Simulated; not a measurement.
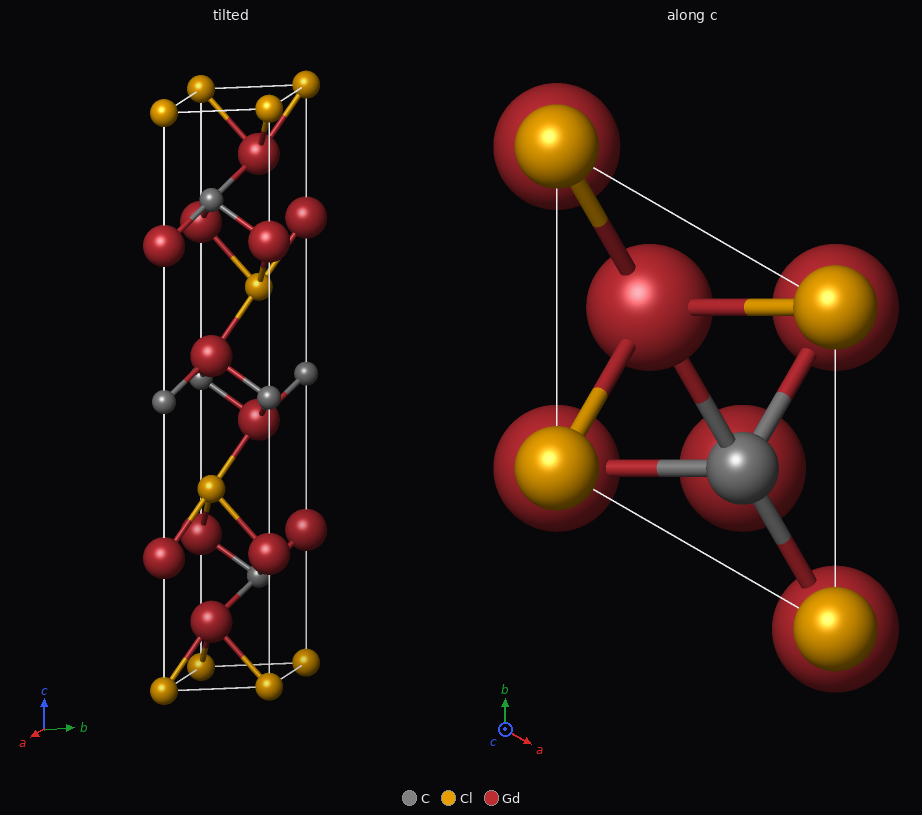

We look at a ball-and-stick model of the crystal slightly off an axis and along the c axis. The edges of the conventional unit cell are marked.

Cell constants: a = 3.697 Å, b = 3.697 Å, c = 20.628 Å, α = 90.00°, β = 90.00°, γ = 120.00°.

Treated as bonds: C–Gd up to 3.15 Å, Cl–Gd up to 3.80 Å (cut-off distances).

**Determine the stoichiometry.**

Gd$_{2}$CCl. The cell holds 6 Gd, 3 C, 3 Cl, counting shared atoms by their share.

**Which of the Bravais lattices applies?**

Rhombohedral (trigonal R) lattice; the crystal system is trigonal.

**Give the space group.**

R-3m (No. 166), with C on 3b, Cl on 3a and Gd on 6c.

**In how many dimensions do the bonds extend?**

The bonds build a three-dimensional framework.

The model was built from a structure listed in the Materials Project. Earlier steps of the study, as a rule a relaxation of our own, may have changed the cell and positions, so they can lie some per cent off the listed ones. A calculation with the program used it as input.

Cost: the PBE single point behind this (4 atoms in its input) took 2 min of wall time on 2 threads of Arm Neoverse V2, with a peak memory of 0.98 GiB. The host was shared with other jobs. The program was a development build.
